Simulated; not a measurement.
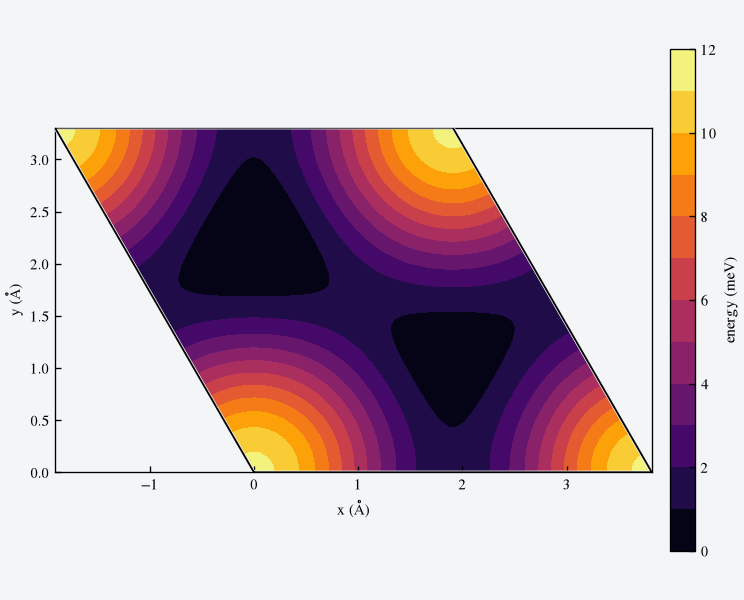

CO on a Si(001) slab cut from the P6_3/mmc phase, its upper half relaxed before the scan (32 atoms of substrate and one adsorbate in a 2 × 2 cell). CO (O end down) is moved over the surface cell at a fixed height above a rigid substrate; the origin of the map has the adsorbate above Si29; the height is held at 3.70 Å. Places are given modulo a cell vector. The map is drawn in real space over the plane of the surface. The scan uses a 6 × 6 grid; 10 points were computed and 26 follow by symmetry. Places are given in fractions of the 1 × 1 surface cell. Energies: meV, counted from the lowest grid point. At a fixed height the lowest place need not be the adsorption site. Method: DFT PBE+D3(BJ), scalar-relativistic, plane waves, PAW. Settings: cutoff 420 eV, k-mesh 6×6×1, gaussian smearing 0.05 eV, no spin polarisation.

In the figure: filled contours, the outline of one cell of the plane. Between grid points the surface is interpolated.

The lowest grid point is at a threefold hollow, (2/6, 4/6) of the cell vectors. A higher local minimum lies near a threefold hollow over a second-layer Si atom, (4/6, 2/6) of the cell vectors (0.32 meV above the lowest at that grid point). The highest grid point, the top site over a surface Si atom, (0/6, 0/6) of the cell vectors, lies 11.2 meV above the lowest. On the interpolated surface the easiest way out of the lowest well to the well at a threefold hollow over a second-layer Si atom, (4/6, 2/6) of the cell vectors passes a barrier of about 1.2 meV.

CO is replaced by N₂; all else is set up alike.

### How does the landscape change?

The lowest place stays at a threefold hollow, (2/6, 4/6) of the cell vectors. The span from the lowest to the highest grid point grows from 11.2 to 18.7 meV. The easiest pass out of the lowest well goes from about 1.2 to about 1.8 meV on the interpolated surfaces. Higher wells of the new map: a threefold hollow over a second-layer Si atom, (4/6, 2/6) of the cell vectors, 0.34 meV up (that grid point lay 0.32 meV up before).

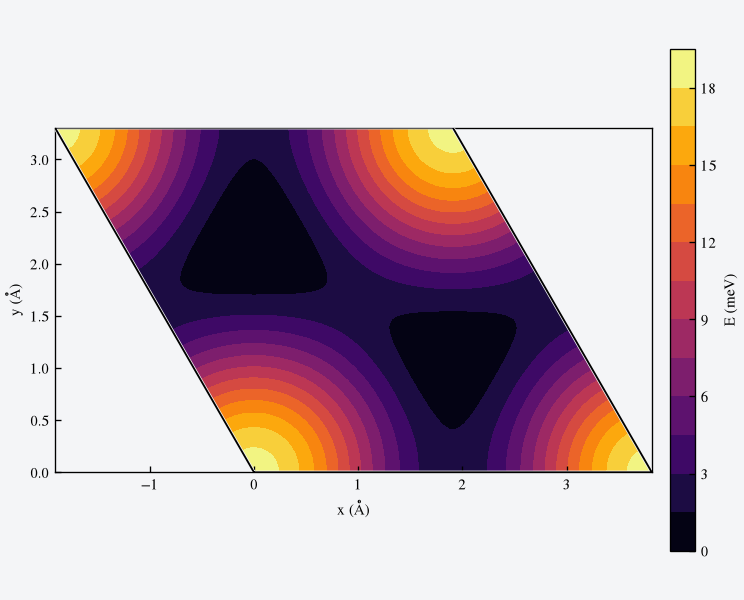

The map after the change, on a colour scale of its own. Drawn: filled contours, the outline of one cell of the plane. Between grid points the surface is interpolated.

PAW datasets: the set soft_1.

Time and hardware: of two timed runs behind this (inputs of 34 atoms), the shorter needed 7 min of wall time and the longer 28 min, on 2 threads of AMD EPYC 9R45 (Zen 5) or Arm Neoverse V2. Launch command: `dft run input.yaml --threads 2 --pin off --max-ram 6144MiB --backend cpu --events-out ev --progress --plain --runs-dir out`. The hosts were shared, and the program was a development build.
